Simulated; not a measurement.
Input file:

```
crystal:
  lattice:
    - [3.8677060746, 0.0, -2.01027e-05]
    - [-1.9338530373, 3.349531715, 2.01027e-05]
    - [-1.9338697208, 1.1165202039, 3.2080656738]
  atoms:
    - { symbol: Ca, position: [0.0, 0.0, 0.0] }
    - { symbol: F, position: [0.2494579361, 0.7505420639, 0.74837505] }
    - { symbol: F, position: [0.7505420639, 0.2494579361, 0.25162495] }
basis:
  ecutwfc: 420
kpoints:
  mp_grid: { grid: [9, 9, 8] }
  band_path: { path: [VBM, CBM], npoints: 2 }
hamiltonian:
  xc: pbe
scf:
  occupations: { method: gaussian, width: 0.02 }
output:
  forces: true
  stress: true
  eigenvalues: true
  write_density: true
  write_potential: true
  elf: true
  volumetric_format: npy
```

Run with:

```sh
dft run input.yaml --threads 4 --pin off --max-ram 10240MiB --backend cpu --events-out ev --progress --plain --runs-dir out
```

Below, planes, directions and counts refer to the conventional cell (a = 3.87 Å, b = 3.87 Å, c = 9.62 Å, α = 90.00°, β = 90.00°, γ = 120.00°).

Space group R-3m (the run itself found C2/m); changed on purpose from its base cell (band edges of the strained film's bulk).

Method: DFT PBE, scalar-relativistic, plane waves, PAW.

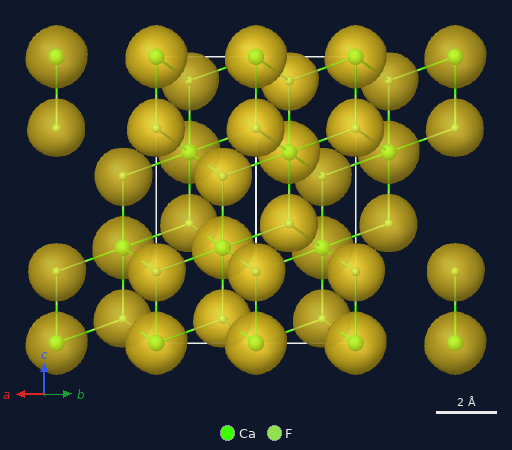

CaF2. Isosurface of the valence electron density at 0.3 e/Å³ (yellow), seen along [110]. Sticks mark near contacts.

In a PAW calculation such maps are meaningful between the atoms, not at the nuclei.

**Which contacts does the surface bridge?**

At this value the density breaks into separate islands; it holds about 90 % of the electrons treated as valence (semicore included). It bridges none of the near contacts. It is pinched off along the shortest Ca–F (2.37 Å) contacts. On the grid the lowest density along these lines, outside the cores, is 0.22 e/Å³ (Ca–F, 2.37 Å).

**Does the calculation give a band gap?**

It is gapped, with a Kohn–Sham gap of 7.2 eV on the k-point mesh (the band edges may lie off the mesh, which would make the gap smaller).

Run time: the PBE single point behind this (3 atoms in its input) needed 3.4 s of wall time on 4 threads of Intel Xeon 6975P-C (Granite Rapids), with a peak memory of 0.42 GiB. The host was shared, so the time is rough. The program was a development build.
